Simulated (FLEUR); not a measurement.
## A series of single points on C

System: C (Fd-3m, 2 atoms in the cell).
Method: Kohn-Sham DFT of a periodic cell, PZ, all-electron, no spin polarisation (FLEUR MaX-R8.1 (patched build s14)).

The 5 runs differ only in the geometry, by an even scaling of the cell at fixed fractional positions. The structure derives from an entry of the Crystallography Open Database.

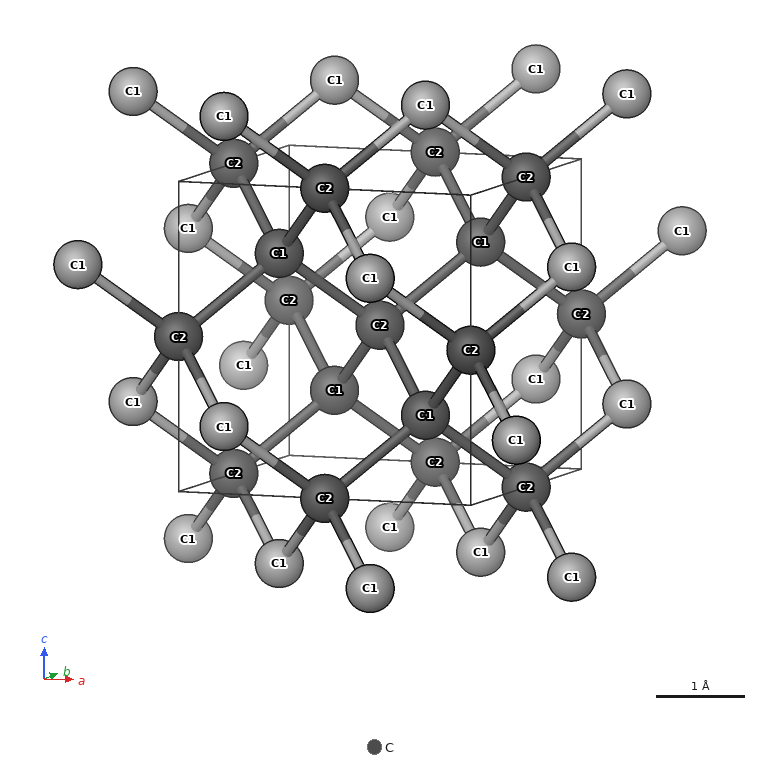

Figure 1. The structure of run 3 (ball-and-stick view of the cell 4 times as large as that of the calculation, set on its symmetry axes, seen slightly off an axis; neighbours outside the cell are drawn fainter; atoms are numbered from 1 in the order of the input).

**Input of run 3**
```
<?xml version="1.0" encoding="UTF-8" standalone="no"?>
<fleurInput fleurInputVersion="0.39">
   <comment>
      C                                                                                                   
   </comment>
   <calculationSetup>
      <cutoffs Kmax="5.19" Gmax="16.1" GmaxXC="16.1" numbands="0"/>
      <scfLoop itmax="60" minDistance="0.00001" maxIterBroyd="15" imix="Anderson" alpha="0.05" precondParam="0.0" spinf="2.0"/>
      <coreElectrons ctail="T" frcor="F" kcrel="0" coretail_lmax="0"/>
      <xcFunctional name="pz" relativisticCorrections="F"/>
      <magnetism jspins="1"/>
      <soc l_soc="F" theta="0.0" phi="0.0" spav="F"/>
      <expertModes spex="0" secvar="F"/>
      <geometryOptimization l_f="F" forcealpha="1.0" forcemix="BFGS" epsdisp="0.00001" epsforce="0.00001"/>
      <ldaU l_linMix="F" mixParam="0.05" spinf="1.0"/>
   </calculationSetup>
   <cell>
      <bzIntegration valenceElectrons="8.0" mode="hist" fermiSmearingEnergy="0.00183747">
         <kPointListSelection listName="default-1"/>
         <!-- k-points included here -->
         <xi:include xmlns:xi="http://www.w3.org/2001/XInclude" href="kpts.xml"> </xi:include>
      </bzIntegration>
      <!-- symmetry operations included here -->
      <xi:include xmlns:xi="http://www.w3.org/2001/XInclude" href="sym.xml"> </xi:include>
      <bulkLattice scale="1.0000000000">
         <bravaisMatrix>
            <row-1>    0.0000000000000000     3.3700808788279017     3.3700808788279017</row-1>
            <row-2>    3.3700808788279017     0.0000000000000000     3.3700808788279017</row-2>
            <row-3>    3.3700808788279017     3.3700808788279017     0.0000000000000000</row-3>
         </bravaisMatrix>
      </bulkLattice>
   </cell>
   <atomSpecies>
      <species name="Carbon (C)" element="C" atomicNumber="6">
         <mtSphere radius="1.31" gridPoints="447" logIncrement="0.023"/>
         <atomicCutoffs lmax="5" lnonsphr="3"/>
         <electronConfig flipSpins="F">
            <coreConfig>(1s1/2)</coreConfig>
            <valenceConfig>(2s1/2) (2p1/2) (2p3/2)</valenceConfig>
            <stateOccupation state="(2p1/2)" spinUp="0.333333" spinDown="0.333333"/>
            <stateOccupation state="(2p3/2)" spinUp="0.666667" spinDown="0.666667"/>
         </electronConfig>
         <energyParameters s="2" p="2" d="3" f="4"/>
         <lo type="SCLO" l="0" n="2" eDeriv="2"/>
         <lo type="SCLO" l="1" n="2" eDeriv="2"/>
         <lo type="SCLO" l="2" n="3" eDeriv="2"/>
      </species>
   </atomSpecies>
   <atomGroups>
      <atomGroup species="Carbon (C)">
         <relPos label="                   1">-3.000/8.000 -3.000/8.000 -3.000/8.000</relPos>
         <relPos label="                   2">3.000/8.000 3.000/8.000 3.000/8.000</relPos>
         <force calculate="T" relaxXYZ="TTT"/>
      </atomGroup>
   </atomGroups>
   <output dos="F" band="F" slice="F">
      <checks vchk="F" cdinf="F"/>
      <bandDOS minEnergy="-.5*Htr" maxEnergy="0.5*Htr" sigma="0.015" storeEVData="T"/>
      <vacuumDOS vacdos="F" integ="F" star="F" nstars="0" locx1="0.0" locy1="0.0" locx2="0.0" locy2="0.0" nstm="0" tworkf="0.0"/>
      <unfoldingBand unfoldBand="F" supercellX="1" supercellY="1" supercellZ="1"/>
      <plotting iplot="0" polar="F">
         <plot TwoD="T" vec1="  1.0  0.0  0.0" vec2="  0.0  1.0  0.0" vec3="  0.0  0.0  1.0" zero="  0.0  0.0  0.0" file="plot"/>
      </plotting>
      <chargeDensitySlicing numkpt="0" minEigenval="0.0" maxEigenval="0.0" nnne="0" pallst="F"/>
      <specialOutput eonly="F"/>
      <magneticCircularDichroism mcd="F" energyLo="-10.0" energyUp="0.0"/>
   </output>
  <!-- We include the file relax.xml here to enable relaxations (see documentation) -->
  <xi:include xmlns:xi="http://www.w3.org/2001/XInclude" href="relax.xml"> <xi:fallback/> </xi:include>
</fleurInput>
```

Command:
```bash
inpgen -f crystal.txt -profile fastHighL; fleur
```

Run 4 has the same physical settings and fractional positions; its lattice vectors (Å) are:
```
   0.000000    1.806838    1.806838
   1.806838    0.000000    1.806838
   1.806838    1.806838    0.000000
```

**Results, with one run withheld**

| run | volume per atom (Å³) | free energy per atom, from the lowest run given (meV) | gap on the mesh (eV) |
| --- | --- | --- | --- |
| 1 | 5.332 | 11.08 | 4.26 |
| 2 | 5.445 | 0.15 | 4.21 |
| 3 | 5.672 | 0.00 | 4.11 |
| 4 | 5.899 | ? | ? |
| 5 | 6.012 | 44.93 | 3.97 |

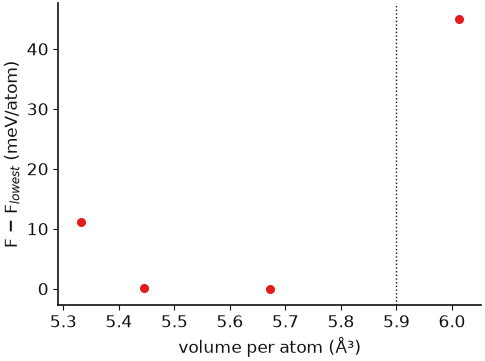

Figure 2. Free energy per atom of the runs given; the dotted line marks run 4.

What should run 4 give?

A quadratic polynomial in V^(−2/3) (the Birch–Murnaghan form), fitted to the 4 runs given, misses them by at most 0.04 meV per atom. With x = V^(−2/3) − 0.31690 Å⁻², it reads F = −2.7511 − 667.98 x + 1.8211e+05 x² (meV per atom). At run 4 it gives 24.79 meV per atom, and the run itself gives 24.74. The fit has its minimum at 5.557 Å³ per atom, where V d²F/dV² gives 474 GPa: the bulk modulus at this level, since symmetry fixes the shape and the positions. The gap on the mesh goes, without turning, from 4.26 eV in run 1 to 3.97 eV in run 5; run 4 has 4.01 eV. These are gaps of this functional on this mesh, which can miss the band edges; they aren't the measured gap.

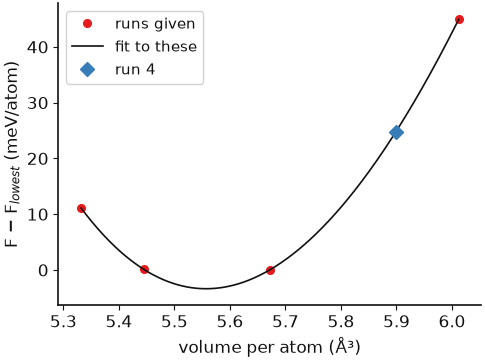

Figure 3. The fit and the withheld run.

**Output (run 4)**
```
Welcome to FLEUR        (www.flapw.de)
      MaX-Release 8.1          (www.max-centre.eu)

 ========== k-point set info ==========
 Selected k-point list: default-1
 k-point list type: mesh
 13 x 13 x 13
 Number of k points: 84

 ------------Calculation Setup---------------------------
 Number of OMP-threads    :            1
 Number of basis functions:          225
 Approximate size of matrices (H+S) per k-point:         0.001 GB
 --------------------------------------------------------

 Iteration:     1   Distance:      24.28701200 me/bohr^3

 Iteration:     2   Distance:      22.87908738 me/bohr^3

 Iteration:     3   Distance:       3.83018400 me/bohr^3

 Iteration:     4   Distance:       1.34229966 me/bohr^3

 Iteration:     5   Distance:       0.25426949 me/bohr^3

 Iteration:     6   Distance:       0.03982883 me/bohr^3

 Iteration:     7   Distance:       0.00895439 me/bohr^3

 Iteration:     8   Distance:       0.00041577 me/bohr^3

 Iteration:     9   Distance:       0.00022056 me/bohr^3

 Iteration:    10   Distance:       0.00000345 me/bohr^3

 ********************************************************************
 Run finished successfully
 Stop message:
   all done
 ********************************************************************
```

Time and hardware: 5 timed runs behind this (PZ equation of state; inputs of 2 atoms) needed 4.9 to 5.9 s of wall time each (median 5.3 s), on one thread of Intel Xeon Platinum 8488C (Sapphire Rapids). The hosts were shared with other jobs.
